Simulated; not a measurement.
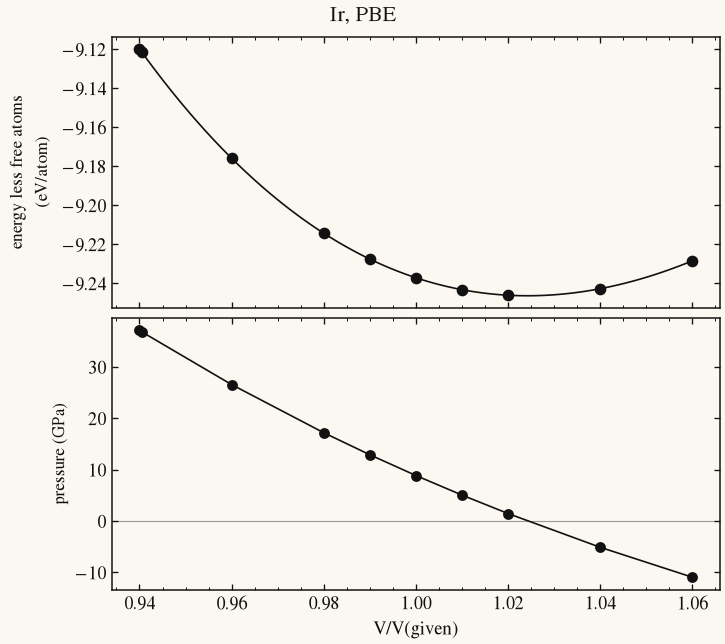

Plotted: energy less free atoms and pressure against V/V(given) for Ir, space group Fm-3m (No. 225).

Cell as given: a = 2.715 Å, b = 2.715 Å, c = 2.715 Å, α = 60.00°, β = 60.00°, γ = 60.00°; 1 atom.

Method: periodic Kohn-Sham DFT of a crystal at fixed atoms, scaled to the stated factor times the given cell; pressure positive in compression, energy less spherical unpolarised free atoms. Level: PBE.

- method: all-electron LAPW
- relativity: scalar
- k mesh: 15×15×15
- occupations: Fermi–Dirac
- smearing width: 0.05 eV
- basis error target: 0.5 (meV/atom)
- nucleus: Gaussian

V(given) is 14.15 Å³/atom.

> How stiff is the solid, and where is its volume at rest?

A third-order Birch–Murnaghan fit gives V0 = 14.49 Å³/atom, B0 = 348 GPa and B′ = 5.1.

> Read off the course of the pressure.

It falls from 37.1 GPa at V/V(given) 0.9400 to −11.0 GPa at 1.0600, and changes sign near 1.024.

Note: no spin-orbit coupling on heavy atoms.

Cost: 10 timed runs behind this took 17 to 23 s of wall time each (median 19 s), on one thread of Arm Neoverse V1. Launch command: `dft run input.yaml --threads 1 --pin off --max-ram 3072MiB --backend cpu --events-out ev --progress --plain --runs-dir out`. The hosts were shared, and the program was a development build.
